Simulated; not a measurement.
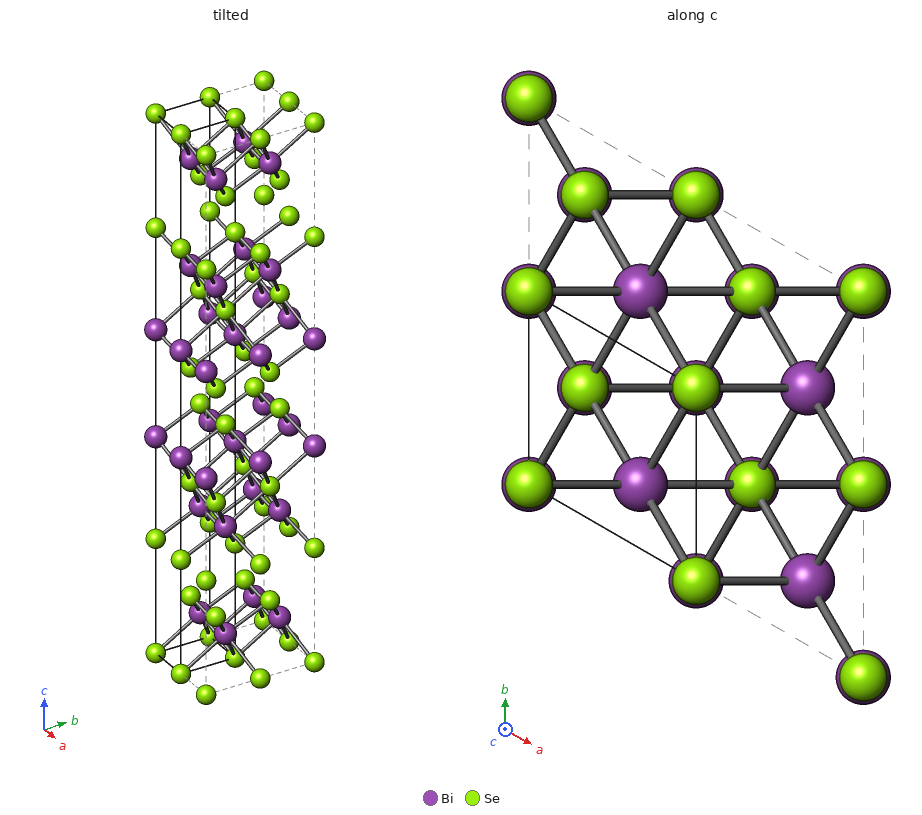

This ball-and-stick model is shown slightly off an axis and along the c axis. One conventional unit cell is drawn solid; the view covers 2×2×1 cells.

In words:

- The stoichiometry is Bi₂Se₃.
- It is rhombohedral (trigonal R), space group R-3m (No. 166).
- One cell contains 6 Bi, 9 Se, 15 atoms in all.
- About every Bi there are six Se in a distorted octahedral arrangement. Se takes two kinds of site: 3a with six Bi in a distorted octahedral arrangement; 6c with three Bi in a trigonal pyramidal arrangement.
- The contacts within bonding distance build Bi2Se3 layers parallel to (001).

The model was built from a structure as deposited in the Crystallography Open Database. The cell was then strained or its atoms displaced on purpose. An electronic-structure calculation with the program was run on it.

Cost: the run behind this (5 atoms in its input) took 9.2 s on 2 threads of Intel Xeon Platinum 8488C (Sapphire Rapids), with a peak memory of 0.66 GiB. The host was shared, and the program was a development build.
